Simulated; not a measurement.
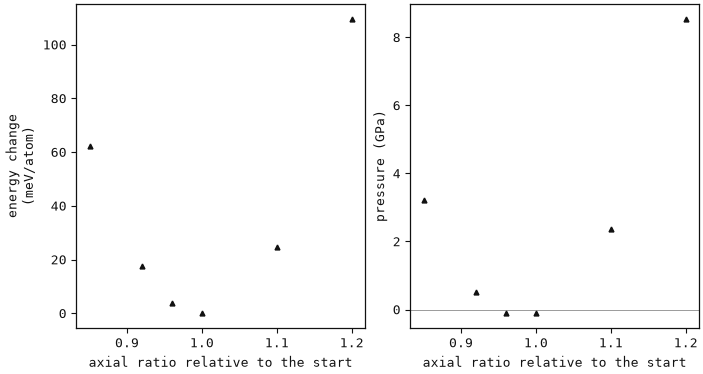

Plotted: energy change and pressure against relative axial ratio for Au, space group P6_3/mmc (No. 194).

Cell as given: a = 2.890 Å, b = 2.890 Å, c = 4.865 Å, α = 90.00°, β = 90.00°, γ = 120.00°; 2 atoms.

Calculation: deformation of a crystal at fixed volume, lengths along the axis scaled against those across it, fractional coordinates fixed, by plane-wave density functional theory with PAW datasets, free energies less that of the undisturbed cell, pressure positive in compression; scalar-relativistic. Level: r2SCAN, no spin polarisation.

wave cutoff 500 eV; k mesh 24×24×14; occupations Gaussian; smearing width 0.15 eV; k shift (0, 0, 0) (mesh steps); start relaxed; path axial; axis direction (0, 0, 1) (Cartesian unit vector).

The numbers behind the figure:

| axial ratio relative to the start | energy change (meV/atom) | pressure (GPa) |
| --- | --- | --- |
| 0.85 | 62 | 3.206 |
| 0.92 | 17 | 0.505 |
| 0.96 | 4 | −0.112 |
| 1.00 | 0 | −0.095 |
| 1.10 | 25 | 2.354 |
| 1.20 | 110 | 8.548 |

Note: the atomic fractions, and in a volume scan the shape, are frozen while scaling, which makes layered, chain and framework solids too stiff.

Cost: 6 of the runs behind this (r2SCAN single point; inputs of 2 atoms) took 29 to 47 s of wall time each (median 40 s), on one thread of Intel Xeon Platinum 8259CL (Skylake/Cascade Lake). Launch command: `dft run input.yaml --threads 1 --pin off --max-ram 2560MiB --backend cpu --events-out ev --progress --plain --runs-dir out`. The hosts were shared, so the times are rough. The program was a development build.
